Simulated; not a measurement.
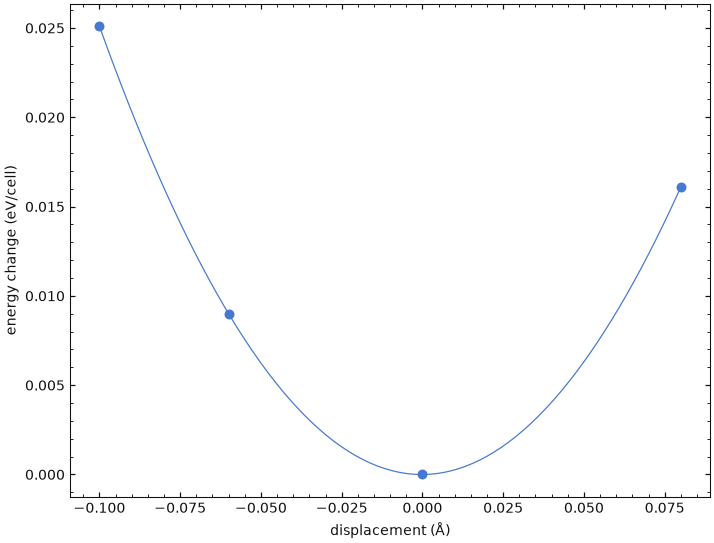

The picture above shows the energy change against displacement.

How it was computed, with an electronic-structure code: one atom of a crystal moved along a line, all else fixed, by plane-wave density functional theory with PAW datasets, free energies less that of the undisturbed cell, pressure positive in compression; scalar-relativistic. Level: r2SCAN, no spin polarisation.

**For which of these solids was it computed?**
A. C, P6_3/mmc (No. 194), 5.7 Å³/atom, direction [-0.5, -0.86603, 0.0], moved atom 1
B. Ge, P6_3/mmc (No. 194), 22.8 Å³/atom, direction [0.0, 0.0, 1.0], moved atom 1
C. Al, Im-3m (No. 229), 16.2 Å³/atom, direction [0.0, 0.0, 1.0], moved atom 1

C, Al: energy change from 0.0000 eV/cell to 0.0251 eV/cell. The others give: C, energy change from 0.0000 eV/cell to 0.1937 eV/cell; Ge, energy change from 0.00 eV/cell to 1.87 eV/cell.

For Ge, limits of the calculation: narrow smearing for a metal.

Time and hardware: 17 of the runs behind this (r2SCAN single point; inputs of 4 to 8 atoms) needed 4.5 s to 2.2 min of wall time each (median 31 s), on 1 to 2 threads of Arm Neoverse V1 or Intel Xeon at 2.5 GHz (Skylake/Cascade Lake). The hosts were shared with other jobs. The program was a development build.
